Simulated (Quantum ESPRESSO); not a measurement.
System: BaTe (space group Fm-3m).

Method: plane-wave DFT, no spin polarisation; energies at scaled volumes of the given cell, shape and fractions fixed, counted from the fit's minimum, third-order Birch-Murnaghan fit (Quantum ESPRESSO 7.5). All runs: no spin polarisation.

- k mesh: 7×7×7
- occupations: Fermi–Dirac
- smearing width: 0.05 eV
- wave cutoff: 612.3 eV
- density cutoff: 4898 eV

Settings that differ: PBEsol: potentials GBRV-1.5-PBEsol; LDA: potentials GBRV-1.5-LDA.

What does the calculation give for the pressure against volume, with one curve for each functional? The cases: PBEsol; LDA.

The fitted equilibrium volumes, smallest first, are LDA 40.661, PBEsol 41.992 Å³/atom. The fitted bulk moduli, smallest first, are PBEsol 32.1, LDA 35.4 GPa. For PBEsol, the pressure falls from 4.97 GPa at volume 37.27 Å³/atom to −0.04 GPa at 42.03 Å³/atom. For LDA, the pressure falls from 3.71 GPa at volume 37.27 Å³/atom to −1.11 GPa at 42.03 Å³/atom, and changes sign near 40.64 Å³/atom.

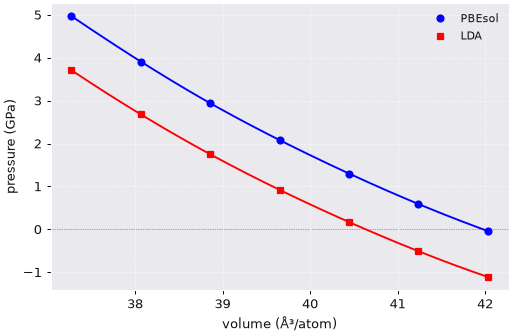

Keep in mind: the fit and the printed pressures may not fully agree, or the minimum may lie near the end of the range (PBEsol).

Wall-clock times with 2 atoms in the input: LDA single point (7 runs), 12 to 15 s each; PBEsol single point (7 runs), 12 to 14 s each; LDA equation of state, 89 s; PBEsol equation of state, 95 s. They ran on 2 MPI ranks of Arm Neoverse V2. This isn't a like-for-like benchmark. The hosts were shared with other jobs, which can slow a run.
